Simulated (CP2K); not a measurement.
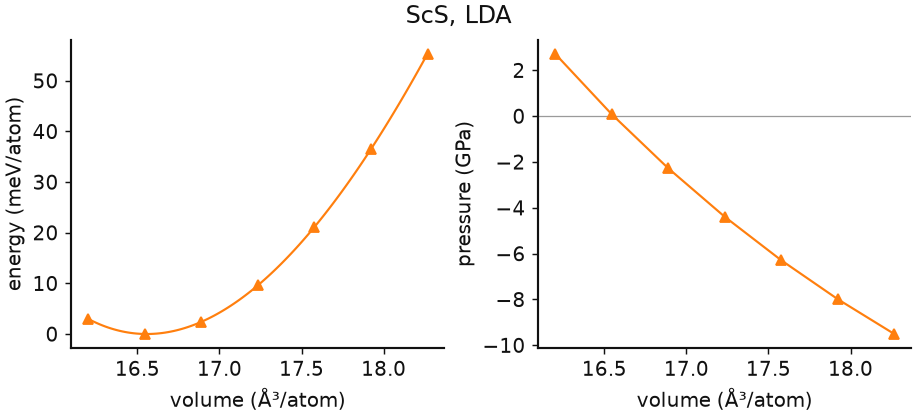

The picture above shows the energy and pressure against volume for ScS, space group Fm-3m (No. 225).

Cell as given: a = 3.653 Å, b = 3.653 Å, c = 3.653 Å, α = 60.00°, β = 60.00°, γ = 60.00°; 2 atoms.

Computed with CP2K 2026.2: DFT in Gaussian orbitals with a plane-wave density, no spin polarisation; energies at scaled volumes of the given cell, shape and fractions fixed, counted from the fit's minimum, third-order Birch-Murnaghan fit. Level: LDA.

```
         setting                                                                                                                        value
          k mesh                                                                                                                        9×9×9
     occupations                                                                                                                  Fermi–Dirac
  smearing width                                                                                                                       0.1 eV
      potentials                                                                                                 GTH PADE with UZH TZVP basis
  density cutoff                                                                                                                      6123 eV
program settings  ngrids 4, basis sets Sc TZVP-MOLOPT-PBE-GTH-q11, basis sets S TZVP-MOLOPT-PBE-GTH-q6, cutoff ry 450 Ry, rel cutoff ry 60 Ry
```

How stiff is the solid, and where is its volume at rest?

Answer. A third-order Birch–Murnaghan fit gives V0 = 16.56 Å³/atom, B0 = 120 GPa and B′ = 4.3.

How does the pressure vary with volume?

Answer. It falls from 2.73 GPa at volume 16.20 Å³/atom to −9.51 GPa at 18.27 Å³/atom, and changes sign near 16.56 Å³/atom.

Run time: the LDA equation of state behind this (2 atoms in its input) took 4.7 min of wall time on 2 threads of Arm Neoverse V1. The host was shared with other jobs.
